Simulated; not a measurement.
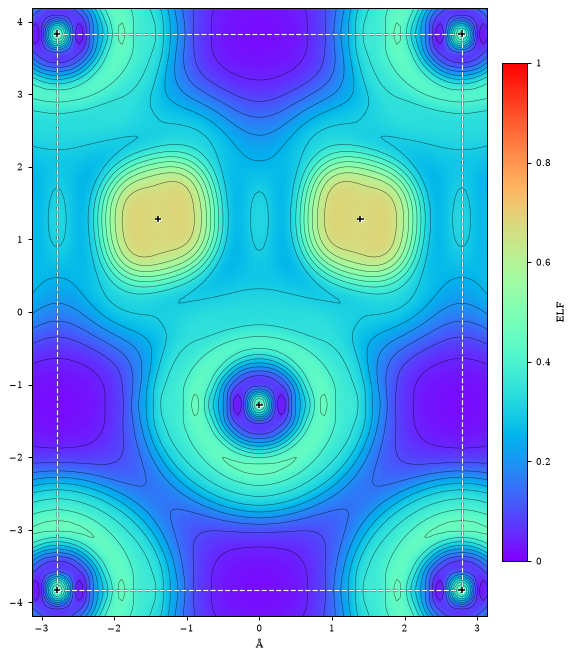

The electron localisation function on a plane through atoms (crosses mark nuclei in the plane).

All numbers below come from an electronic-structure code, DFT PBE, scalar-relativistic, plane waves, PAW.

Candidates:
A. CrO2, a = 4.44 Å, b = 4.44 Å, c = 2.92 Å, α = 90.00°, β = 90.00°, γ = 90.00°. Space group P4₂/mnm; spin-polarised.
B. BiPt, a = 4.43 Å, b = 4.43 Å, c = 5.57 Å, α = 90.00°, β = 90.00°, γ = 120.00°. Space group P6₃/mmc.

Which candidate gave the map?

Answer. Candidate B: BiPt on the (110) plane of the conventional cell, which holds Bi and Pt. Pt–Pt (2.79 Å): the ELF is about 0.30 at the midpoint (no shared electron pair shows on this line). Bi–Pt (2.91 Å): the ELF is about 0.35 at the midpoint: no localised pair shows between them.

Cost: of two timed runs behind this, the shorter took 50 s of wall time and the longer 89 s, on one thread of Intel Xeon 6975P-C (Granite Rapids) or Intel Xeon Platinum 8488C (Sapphire Rapids). Shared hosts; development build.
